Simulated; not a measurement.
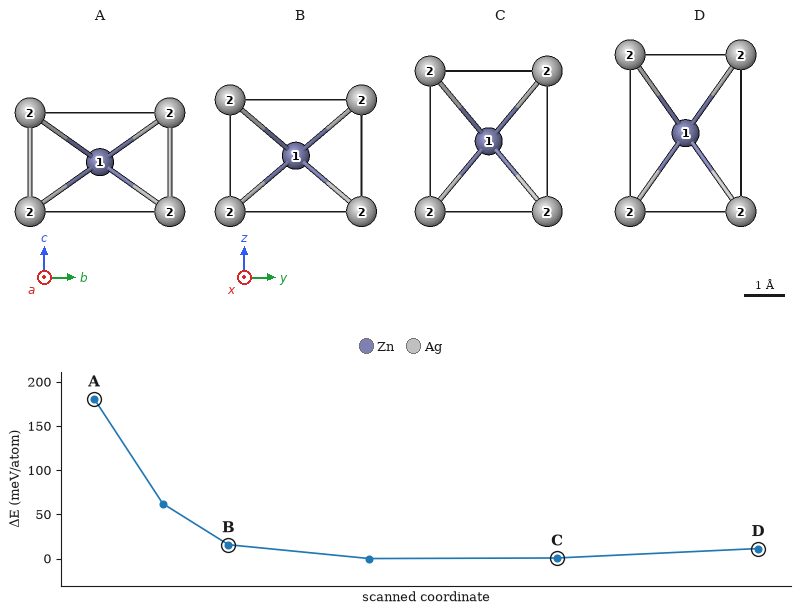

A scan of solid ZnAg (Pm-3m) along one coordinate. x, y and z are the Cartesian axes of the input. Style: ball-and-stick. Shown: the cell of the calculation, along the a axis.

These are results of DFT LDA, scalar-relativistic, plane waves, PAW, not measurements. (plane-wave cutoff 420 eV; k-point mesh 16 × 16 × 16; occupations gaussian; smearing width 0.15 eV; no spin polarisation). Energies (free energies at the smearing named) are counted from the cell as listed in its source, which wasn't relaxed.

### Which coordinate changes from frame to frame?

The ratio of the cell's length along z to its lengths across, counted as 1 for the reference, is changed at fixed volume (a tetragonal or Bain path), with the atoms kept at their fractional coordinates. In the frames the relative ratio is 0.707 (A), 0.85 (B), 1.20 (C), 1.414 (D). The lowest computed point lies at the relative ratio 1.00 (0.0 meV/atom). The unrelaxed reference is under a pressure of −8.2 GPa. The distortion takes the space group from Pm-3m to P4/mmm. At the relative ratio 1.414 the cell of the drawing goes a 3.156 → 2.812 Å, b 3.156 → 2.812 Å, c 3.156 → 3.976 Å.

Timing: 6 of the runs behind this (LDA single point; inputs of 2 atoms) needed 7.6 to 15 s of wall time each (median 14 s), on one thread (processor not recorded). Launch command: `dft run input.yaml --threads 1 --pin off --max-ram 1228MiB --backend cpu --events-out ev --progress --plain --runs-dir out`. The program was a development build.
